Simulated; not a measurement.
## Geometry relaxation, with input and output: AlAs

AlAs (P6₃mc, 4 atoms in the cell), computed with DFT PBE, scalar-relativistic, plane waves, PAW, no spin polarisation.

The structure was made by swapping elements on the sites of another compound; it need not be a known phase. It belongs to a series of runs on one base structure; here: P -> As on all its sites, cell and atoms relaxed.

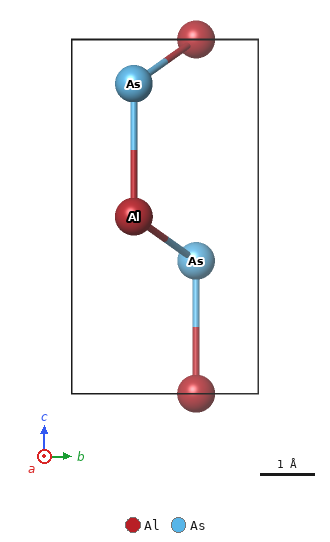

Fig. 1: The structure as given in the input (ball-and-stick view of the cell of the calculation, along the a axis).

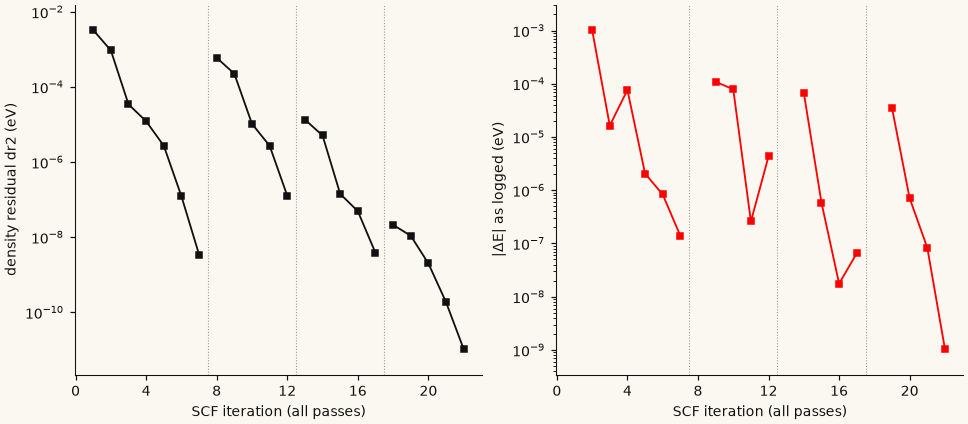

Fig. 2: Convergence of the self-consistent field: density residual dr2 and size of the energy change against the SCF iteration. The dotted lines part the SCF passes of the relaxation: geometry steps, rejected trials and re-solves on a re-selected basis. The passes take 7, 5, 5 and 5 iterations.

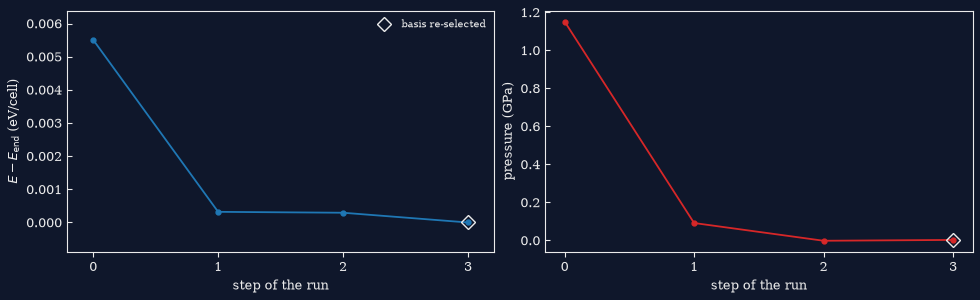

Fig. 3: Progress of the relaxation, step by step (the first geometry is step 0 here and step 1 in the log).

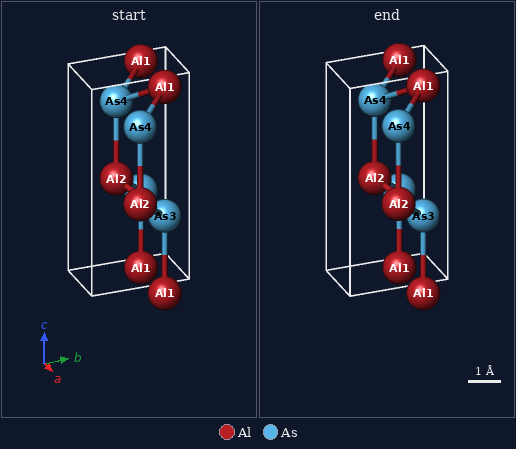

Fig. 4: Before (left) and after (right) the relaxation, at one scale (ball-and-stick view of the cell of the calculation, repeated 2 × 1 × 1, seen slightly off an axis). No atom moves by more than 0.005 Å relative to the cell. The volume changes by +1.7 %, with a = b 4.021 → 4.042 Å (+0.5 %), c 6.600 → 6.641 Å (+0.6 %). Distances before and after: Al1–As4 2.464 → 2.478 Å, Al1–As3 2.474 → 2.488 Å. The space group stays P6_3mc (No. 186). After 2 geometry steps the energy has fallen by 5.2 meV per cell of the calculation. Largest force component: 0.012 eV/Å at the start, 0.0022 eV/Å at the end. The pressure goes from 1.15 to 0.00 GPa. A last SCF at the same geometry on a re-selected plane-wave basis shifts the energy by −0.3 meV per cell of the calculation. (Atoms are counted from 1 in the order of the input.)

The input and output of the run follow.

## Input file
```yaml
crystal:
  lattice:
    - [4.0213015378, 0.0, 0.0]
    - [-2.0106507689, 3.482549288, 0.0]
    - [0.0, 0.0, 6.6002529783]
  atoms:
    - { symbol: Al, position: [0.3333333333, 0.6666666667, 4.6839e-05] }
    - { symbol: Al, position: [0.6666666667, 0.3333333333, 0.500046839] }
    - { symbol: As, position: [0.3333333333, 0.6666666667, 0.374953161] }
    - { symbol: As, position: [0.6666666667, 0.3333333333, 0.874953161] }
basis:
  ecutwfc: 420
kpoints:
  mp_grid: { grid: [12, 12, 4] }
hamiltonian:
  xc: pbe
scf:
  occupations: { method: gaussian, width: 0.02 }
output:
  forces: true
  stress: true
  eigenvalues: true
relax:
  adjacent_minimum: "off"
  f_tol: 0.01
  max_steps: 60
  cell: { stress_tol: 0.1 }
```

Launched with:
```bash
dft run input.yaml --threads 1 --pin off --max-ram 2560MiB --backend cpu --events-out ev --progress --plain --runs-dir out
```

## The program's output
```
Engine: dft, x86_64-unknown-linux-gnu
Pseudopotentials: kind: paw
Pseudopotential: Al, paw, valence charge 3, recommended cutoff 420 eV (normal), Al.paw
Pseudopotential: As, paw, valence charge 15, recommended cutoff 420 eV (normal), As.paw
Functional definition: PBE
  parameter kappa = 0.804
  parameter beta = 0.06672455060314922
  exchange = pbe_x(kappa = kappa, mu = beta*pi^2/3)
  correlation = pbe_c(beta = beta)
Crystal: 4 atoms, lattice volume = 92.432 Å³
Basis set: ecut = 420 eV, 1799 PW (Γ), exchange–correlation on 54×54×90 points (8 copies of the dense FFT grid, shifted against one another)
Bands: 22, of which v1, the nominal top of the filled ones, is band 18 counted from 1 (17 counted from 0)
Symmetry: 12 space group operations
Space group: P63mc (ITA 186), of the structure as read, at distance tolerance 4.5e-5 Å
k-points: 57 of 576 (time reversal used)
Non-local potential: Al, projectors of the file, l = 0: 2, l = 1: 2, l = 2: 1
Non-local potential: As, projectors of the file, l = 0: 2, l = 1: 2, l = 2: 3, l = 3: 1
PAW form: soft (Blöchl's): semilocal exchange-correlation on the pseudo side does not see the compensation charge
PAW one-centre angular grid: Al, 110 points (default); XC on 64 Gauss nodes
PAW one-centre angular grid: As, 590 points (default); XC on 64 Gauss nodes
Initial density: superposition of atomic densities (neutral atoms: chi_scale 0, normalization atom), corrected by the library's trained network
Initial wavefunctions: pseudopotential atomic-orbital guess
Functional: x = pbe(κ = 0.804, μ = 0.2195149727645171), c = pbe(β = 0.06672455060314922)
SCF iter   1: F=—  HF=-10789.205461 eV  |F-HF|=—  |Δ(HF+E_count)|=         —  Δρ=1.40e-3  dr2=3.27e-3  ethr=1.77e-3  ⟨swp⟩=6.2  Hψ=6212  notcnv=0
preconditioner: auto → Resta (q_TF=auto, 2.332 Å⁻¹)  ε∞=4.4  [insulator: Δε(μ)=1.723 eV  Ē_g=8.323 eV  σ=0.020 eV  W_gap=1.00  n_scr=22 (ndim 8)  ℏωp=15.4 eV  f_vac=0.020  D(μ)=0.00/eV (n_scr^D=0)  ε∞_Penn≈4.4]
SCF iter   2: F=—  HF=-10789.204446 eV  |F-HF|=—  |Δ(HF+E_count)|=   1.02e-3  Δρ=7.46e-4  dr2=9.40e-4  ethr=9.09e-6  ⟨swp⟩=2.0  Hψ=1963  notcnv=0
SCF iter   3: F=—  HF=-10789.204429 eV  |F-HF|=—  |Δ(HF+E_count)|=   1.64e-5  Δρ=1.70e-4  dr2=3.45e-5  ethr=2.61e-6  ⟨swp⟩=2.0  Hψ=1935  notcnv=0
SCF iter   4: F=—  HF=-10789.204353 eV  |F-HF|=—  |Δ(HF+E_count)|=   7.64e-5  Δρ=8.26e-5  dr2=1.22e-5  ethr=9.59e-8  ⟨swp⟩=2.0  Hψ=2280  notcnv=0
SCF iter   5: F=—  HF=-10789.204355 eV  |F-HF|=—  |Δ(HF+E_count)|=   2.06e-6  Δρ=3.90e-5  dr2=2.72e-6  ethr=3.38e-8  ⟨swp⟩=3.0  Hψ=2303  notcnv=0
SCF iter   6: F=—  HF=-10789.204356 eV  |F-HF|=—  |Δ(HF+E_count)|=   8.32e-7  Δρ=9.30e-6  dr2=1.23e-7  ethr=7.55e-9  ⟨swp⟩=2.0  Hψ=2280  notcnv=0
SCF iter   7: F=-10789.204356 eV  HF=-10789.204356 eV  |F-HF|=4.29e-9  |Δ(HF+E_count)|=   1.39e-7  Δρ=1.66e-6  dr2=3.45e-9  ethr=2.78e-10  ⟨swp⟩=4.8  Hψ=4770  notcnv=0
SCF 1 converged in 7 iterations: F = -10789.204356 eV  dr2 = 3.45e-9
  greatest PAW one-centre occupation: 0.999 electrons in one spin orbital (limit 2), on the As atom at site 3 (counted from 0), in its partial waves of l = 2
relax step   1: F+E_penalty+E_count = -10789.20435593 eV  Δ(F+E_penalty+E_count) = +0.000e0 eV  max|allowed force component| = 1.232e-2 eV/Å  Δτ_max = 0.0000 Å  P = +1.152 GPa  Ω = 92.432 Å³  (7 SCF iters, dr2 threshold 1.00e-7 eV, accepted)
Crystal: 4 atoms, lattice volume = 93.838 Å³
Basis set: ecut = 420 eV, 1811 PW (Γ), exchange–correlation on 54×54×90 points (8 copies of the dense FFT grid, shifted against one another)
Initial density: handed on by an earlier stage of this run
Initial wavefunctions: those handed on with the density
iter 1 solved again at ethr=1.80e-6 eV; its pass at ethr=3.10e-3 eV (dr2=6.47e-4 eV) is discarded
SCF iter   1: F=—  HF=-10789.209728 eV  |F-HF|=—  |Δ(HF+E_count)|=         —  Δρ=6.37e-4  dr2=5.97e-4  ethr=1.80e-6  ⟨swp⟩=2.0  Hψ=6987  notcnv=0
preconditioner: auto → Resta (q_TF=auto, 2.326 Å⁻¹)  ε∞=4.4  [insulator: Δε(μ)=1.704 eV  Ē_g=8.266 eV  σ=0.020 eV  W_gap=1.00  n_scr=22 (ndim 8)  ℏωp=15.3 eV  f_vac=0.022  D(μ)=0.00/eV (n_scr^D=0)  ε∞_Penn≈4.4]
SCF iter   2: F=—  HF=-10789.209619 eV  |F-HF|=—  |Δ(HF+E_count)|=   1.09e-4  Δρ=3.90e-4  dr2=2.25e-4  ethr=1.66e-6  ⟨swp⟩=1.0  Hψ=1254  notcnv=0
SCF iter   3: F=—  HF=-10789.209541 eV  |F-HF|=—  |Δ(HF+E_count)|=   7.86e-5  Δρ=8.20e-5  dr2=1.04e-5  ethr=6.26e-7  ⟨swp⟩=2.8  Hψ=2189  notcnv=0
SCF iter   4: F=—  HF=-10789.209541 eV  |F-HF|=—  |Δ(HF+E_count)|=   2.59e-7  Δρ=4.73e-5  dr2=2.72e-6  ethr=2.90e-8  ⟨swp⟩=2.0  Hψ=2280  notcnv=0
SCF iter   5: F=-10789.209545 eV  HF=-10789.209545 eV  |F-HF|=1.79e-7  |Δ(HF+E_count)|=   4.33e-6  Δρ=1.04e-5  dr2=1.27e-7  ethr=1.11e-9  ⟨swp⟩=3.7  Hψ=5070  notcnv=0
SCF 2 converged in 5 iterations: F = -10789.209545 eV  dr2 = 1.27e-7
  greatest PAW one-centre occupation: 0.999 electrons in one spin orbital (limit 2), on the As atom at site 2 (counted from 0), in its partial waves of l = 2
relax step   2: F+E_penalty+E_count = -10789.20954539 eV  Δ(F+E_penalty+E_count) = -5.189e-3 eV  max|allowed force component| = 2.479e-3 eV/Å  Δτ_max = 0.0017 Å  P = +0.092 GPa  Ω = 93.838 Å³  energy of the carried Pulay correction = -2.473e-4 eV  (5 SCF iters, dr2 threshold 4.00e-7 eV, accepted)
Crystal: 4 atoms, lattice volume = 93.970 Å³
iter 1 solved again at ethr=3.09e-8 eV; its pass at ethr=3.10e-3 eV (dr2=1.11e-5 eV) is discarded
SCF iter   1: F=—  HF=-10789.209640 eV  |F-HF|=—  |Δ(HF+E_count)|=         —  Δρ=9.41e-5  dr2=1.35e-5  ethr=3.09e-8  ⟨swp⟩=2.0  Hψ=6845  notcnv=0
preconditioner: auto → Resta (q_TF=auto, 2.325 Å⁻¹)  ε∞=4.4  [insulator: Δε(μ)=1.692 eV  Ē_g=8.263 eV  σ=0.020 eV  W_gap=1.00  n_scr=22 (ndim 8)  ℏωp=15.3 eV  f_vac=0.020  D(μ)=0.00/eV (n_scr^D=0)  ε∞_Penn≈4.4]
SCF iter   2: F=—  HF=-10789.209573 eV  |F-HF|=—  |Δ(HF+E_count)|=   6.74e-5  Δρ=5.65e-5  dr2=5.11e-6  ethr=3.09e-8  ⟨swp⟩=1.0  Hψ=1270  notcnv=0
SCF iter   3: F=—  HF=-10789.209572 eV  |F-HF|=—  |Δ(HF+E_count)|=   5.85e-7  Δρ=9.93e-6  dr2=1.42e-7  ethr=1.42e-8  ⟨swp⟩=2.0  Hψ=1709  notcnv=0
SCF iter   4: F=—  HF=-10789.209572 eV  |F-HF|=—  |Δ(HF+E_count)|=   1.76e-8  Δρ=6.11e-6  dr2=4.92e-8  ethr=9.68e-11  ⟨swp⟩=4.4  Hψ=4794  notcnv=0
SCF iter   5: F=-10789.209572 eV  HF=-10789.209572 eV  |F-HF|=7.50e-9  |Δ(HF+E_count)|=   6.54e-8  Δρ=1.56e-6  dr2=3.83e-9  ethr=9.68e-11  ⟨swp⟩=4.9  Hψ=4860  notcnv=0
SCF 3 converged in 5 iterations: F = -10789.209572 eV  dr2 = 3.83e-9
relax step   3: F+E_penalty+E_count = -10789.20957205 eV  Δ(F+E_penalty+E_count) = -2.666e-5 eV  max|allowed force component| = 2.219e-3 eV/Å  Δτ_max = 0.0009 Å  P = -0.002 GPa  Ω = 93.970 Å³  energy of the carried Pulay correction = -2.703e-4 eV  (5 SCF iters, dr2 threshold 3.48e-8 eV, accepted)
Basis set: ecut = 420 eV, 1811 PW (Γ), exchange–correlation on 60×60×90 points (8 copies of the dense FFT grid, shifted against one another)
Initial wavefunctions: pseudopotential atomic-orbital guess (no wavefunctions were taken with the density)
iter 1 solved again at ethr=3.60e-8 eV; its pass at ethr=3.10e-3 eV (dr2=1.30e-5 eV) is discarded
SCF iter   1: F=—  HF=-10789.209831 eV  |F-HF|=—  |Δ(HF+E_count)|=         —  Δρ=1.53e-5  dr2=2.13e-8  ethr=3.60e-8  ⟨swp⟩=3.0  Hψ=9338  notcnv=0
preconditioner: auto → Resta (q_TF=auto, 2.325 Å⁻¹)  ε∞=4.4  [insulator: Δε(μ)=1.693 eV  Ē_g=8.263 eV  σ=0.020 eV  W_gap=1.00  n_scr=22 (ndim 8)  ℏωp=15.3 eV  f_vac=0.021  D(μ)=0.00/eV (n_scr^D=0)  ε∞_Penn≈4.4]
SCF iter   2: F=—  HF=-10789.209865 eV  |F-HF|=—  |Δ(HF+E_count)|=   3.48e-5  Δρ=8.42e-6  dr2=1.09e-8  ethr=5.91e-11  ⟨swp⟩=2.1  Hψ=2283  notcnv=0
SCF iter   3: F=—  HF=-10789.209866 eV  |F-HF|=—  |Δ(HF+E_count)|=   7.05e-7  Δρ=3.00e-6  dr2=2.00e-9  ethr=3.02e-11  ⟨swp⟩=2.0  Hψ=1710  notcnv=0
SCF iter   4: F=—  HF=-10789.209866 eV  |F-HF|=—  |Δ(HF+E_count)|=   8.32e-8  Δρ=3.76e-7  dr2=1.86e-10  ethr=5.56e-12  ⟨swp⟩=3.0  Hψ=2280  notcnv=0
SCF iter   5: F=-10789.209866 eV  HF=-10789.209866 eV  |F-HF|=2.36e-11  |Δ(HF+E_count)|=   1.04e-9  Δρ=9.00e-8  dr2=1.05e-11  ethr=1.00e-12  ⟨swp⟩=4.0  Hψ=3974  notcnv=0
SCF 4 converged in 5 iterations: F = -10789.209866 eV  dr2 = 1.05e-11
relax step   4: F+E_penalty+E_count = -10789.20986627 eV  Δ(F+E_penalty+E_count) = -2.942e-4 eV  max|allowed force component| = 2.210e-3 eV/Å  Δτ_max = 0.0000 Å  P = +0.003 GPa  Ω = 93.970 Å³  stress off target by 2.17e-2 GPa  SCF on the basis re-selected at this cell (its energy is not comparable with the rows above)  (5 SCF iters)
basis re-selected at this cell: Δ(F+E_penalty+E_count) = -2.942e-4 eV, ΔP = +0.004 GPa vs the last step (what re-selecting the basis moved, of the pressure what is left beyond the Pulay correction that the steps carried, after the strain that the cell walked since its last selection, with what the two solves' SCF thresholds leave and, on support functions, any second-order correction that the steps lacked; it is no measure of the basis error at this ecutwfc). The dense FFT grid was sized anew with the basis: this SCF ran on 30×30×45 points, the steps before it on 27×27×45, so part of this shift can come from that change (see relax.cell in the input reference). This SCF's stress stands 2.17e-2 GPa from its target on what of the cell is left free (relax.cell.stress_tol is 1.00e-1 GPa) and its largest allowed force component is 2.21e-3 eV/Å (relax.f_tol is 1.00e-2 eV/Å): within both
SCF converged after 5 iterations
Free energy (F): -10789.209866 eV
Harris-Foulkes:  -10789.209866 eV  (|F-HF|=2.36e-11)
Internal energy: -10789.209866 eV  (E = F + TS)
E sigma→0 (E₀):  -10789.209866 eV
Fermi energy:    6.926538 eV
--- Per-component energies (eV) ---
  E_band       = -545.004335
  E_kinetic    = 251.613988
  E_local      = -4285.348581  (includes V_loc(G=0)·N_el)
  E_nonlocal   = -1320.112655
  E_hartree    = 2284.724602
  E_xc         = -237.307136
  E_vxc        = -215.713160  (∫ρ·V_xc dr)
  E_paw        = -4606.078494  (= ΣΔE_a)
  E_vpaw       = 455.106732  (= ΣTr[D̂ρ^β])
  E_aug_tail   = 0.000013  (compensation charges beyond the density's cutoff)
  E_ewald      = -2876.701604
  E_smearing   = -0.000000  (= −TS)
  E_closure    = -0.000000  (closes the sum)
  Σ components = -10789.209866   (vs F -10789.209866, Δ=0.00e0)
--- Forces (eV/Å), atoms counted from 1 ---
  atom   1  Al     0.00000000    -0.00000000     0.00220966
  atom   2  Al    -0.00000000     0.00000000     0.00220966
  atom   3  As     0.00000000    -0.00000000    -0.00220995
  atom   4  As     0.00000000     0.00000000    -0.00220995
  max |Σ_I F_I| component: 5.92e-7 eV/Å
--- Stress (GPa, compression-positive) ---
       -0.006781       0.000000       0.000000
       -0.000000      -0.006781       0.000000
        0.000000       0.000000       0.021663
  P = ⅓ Tr σ = 0.0027 GPa (0.027 kbar)
--- Band table (eV; the first three rows and the last of 57) ---
  k-point 0: bands = ["-28.3839", "-28.3837", "-28.3818", "-28.3818", "-28.3814", "-28.3814", "-28.3730", "-28.3730", "-28.3725", "-28.3725", "-5.6937", "-4.3574", "0.5690", "5.1379", "5.1379", "5.9625", "6.0800", "6.0800", "7.7729", "7.8719", "10.0308", "10.0308"]
  k-point 1: bands = ["-28.3839", "-28.3837", "-28.3817", "-28.3817", "-28.3814", "-28.3814", "-28.3729", "-28.3729", "-28.3726", "-28.3726", "-5.5478", "-4.6289", "1.1689", "4.5343", "5.2528", "5.2528", "5.9126", "5.9126", "7.9738", "8.8404", "10.1730", "10.1730"]
  k-point 2: bands = ["-28.3838", "-28.3838", "-28.3816", "-28.3816", "-28.3816", "-28.3816", "-28.3728", "-28.3728", "-28.3728", "-28.3728", "-5.1447", "-5.1447", "2.6447", "2.6447", "5.5574", "5.5574", "5.5574", "5.5574", "8.5184", "8.5184", "10.6083", "10.6083"]
  k-point 56: bands = ["-28.3832", "-28.3832", "-28.3813", "-28.3813", "-28.3812", "-28.3812", "-28.3726", "-28.3726", "-28.3726", "-28.3726", "-3.9457", "-3.9457", "0.8173", "0.8173", "2.7780", "2.7780", "4.8069", "4.8069", "8.7463", "8.7463", "10.6872", "10.6872"]
--- Relaxed structure (3 steps of the walk, 3 accepted, 1 SCFs on fresh bases) ---
  F+E_penalty+E_count = -10789.20986627 eV   max|allowed force component| = 2.210e-3 eV/Å   (the final SCF, on the basis selected at the relaxed cell)
  cell:  # Å, volume = 93.9696 Å³
    - [4.042203978239743, 0.0, 1.2561274912799892e-33]
    - [-2.0211019891198716, 3.500651332434138, -6.280637456399946e-34]
    - [1.4994257478855196e-33, -7.497128739427598e-34, 6.640800776208718]
  atoms:
    - { symbol: Al, position: [0.33333333333333337, 0.6666666666666667, 0.00017750987940825193] }
    - { symbol: Al, position: [0.6666666666666667, 0.33333333333333337, 0.5001775098794083] }
    - { symbol: As, position: [0.33333333333333337, 0.6666666666666667, 0.3748224901205918] }
    - { symbol: As, position: [0.6666666666666667, 0.33333333333333337, 0.8748224901205918] }
```

## Trajectory as extended XYZ (Å, eV, eV/Å), 4 frames, from step=1 to step=4
```
4
Lattice="4.0213 0.0000 0.0000 -2.0107 3.4825 0.0000 0.0000 0.0000 6.6003" Properties=species:S:1:pos:R:3:forces:R:3 step=1 energy=-10789.20436 pressure_GPa=1.15
Al    0.0000    2.3217    0.0003    0.0000   0.0000   0.0123
Al    2.0107    1.1608    3.3004    0.0000   0.0000   0.0123
As    0.0000    2.3217    2.4748    0.0000   0.0000  -0.0123
As    2.0107    1.1608    5.7749    0.0000   0.0000  -0.0123
4
Lattice="4.0387 0.0000 0.0000 -2.0193 3.4976 0.0000 0.0000 0.0000 6.6431" Properties=species:S:1:pos:R:3:forces:R:3 step=2 energy=-10789.20954 pressure_GPa=0.09
Al    0.0000    2.3317    0.0020    0.0000   0.0000  -0.0025
Al    2.0193    1.1659    3.3236    0.0000   0.0000  -0.0025
As    0.0000    2.3317    2.4891    0.0000   0.0000   0.0025
As    2.0193    1.1659    5.8106    0.0000   0.0000   0.0025
4
Lattice="4.0422 0.0000 0.0000 -2.0211 3.5007 0.0000 0.0000 0.0000 6.6408" Properties=species:S:1:pos:R:3:forces:R:3 step=3 energy=-10789.20957 pressure_GPa=-0.00
Al    0.0000    2.3338    0.0012    0.0000   0.0000   0.0022
Al    2.0211    1.1669    3.3216    0.0000   0.0000   0.0022
As    0.0000    2.3338    2.4891    0.0000   0.0000  -0.0022
As    2.0211    1.1669    5.8095    0.0000   0.0000  -0.0022
4
Lattice="4.0422 0.0000 0.0000 -2.0211 3.5007 0.0000 0.0000 0.0000 6.6408" Properties=species:S:1:pos:R:3:forces:R:3 step=4 energy=-10789.20987 pressure_GPa=0.00
Al    0.0000    2.3338    0.0012    0.0000   0.0000   0.0022
Al    2.0211    1.1669    3.3216    0.0000   0.0000   0.0022
As    0.0000    2.3338    2.4891    0.0000   0.0000  -0.0022
As    2.0211    1.1669    5.8095    0.0000   0.0000  -0.0022
```

## Key numbers

| quantity | value |
| --- | --- |
| outcome | converged |
| space group (tolerance 0.01 Å) | P6₃mc (186) |
| electrons treated | 36 |
| free energy | −10789.2099 eV |
| Fermi energy | 6.927 eV |
| gap on the k-point mesh | 1.69 eV |
| pressure | 0.00 GPa |
| final volume | 93.97 Å³ |
| largest force (length of the vector) at the end | 0.002 eV/Å |
| final cell | a = 4.042 Å, b = 4.042 Å, c = 6.641 Å, α = 90.00°, β = 90.00°, γ = 120.00° |
| hardware | 1 thread of Intel Xeon @ 2.50GHz (Skylake/Cascade Lake), 64 GiB of memory available, shared host |
| wall time | 38 s |
| peak memory | 0.45 GiB |
